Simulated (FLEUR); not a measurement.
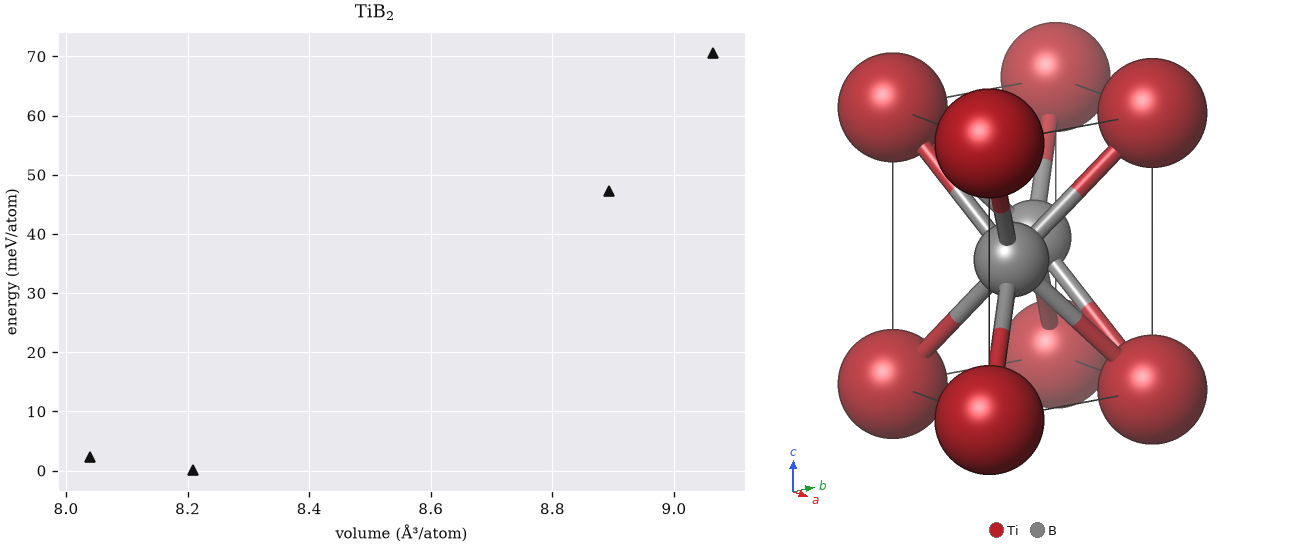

The figure shows the energy against volume for TiB₂, space group P6/mmm (No. 191). The conventional cell is drawn beside the plot.

Cell as given: a = 3.029 Å, b = 3.029 Å, c = 3.228 Å, α = 90.00°, β = 90.00°, γ = 120.00°; 3 atoms.

How it was computed, with FLEUR MaX-R8.1 (later development tree): all-electron LAPW DFT, no spin polarisation; energies at scaled volumes of the given cell, shape and fractions fixed, counted from the fit's minimum, third-order Birch-Murnaghan fit. Level: LDA.

k mesh 10×10×8; occupations Fermi–Dirac; smearing width 0.05 eV; potentials all electron; program settings basis FLAPW, kmax 4.86 1/bohr.

The point at volume 8.5517 Å³/atom is left out of the plot. What does the calculation give there?

```
volume (Å³/atom)  energy (meV/atom)
          8.5517              13.55
```

Caveats: the atomic fractions, and in a volume scan the shape, are frozen while scaling, which makes layered, chain and framework solids too stiff.
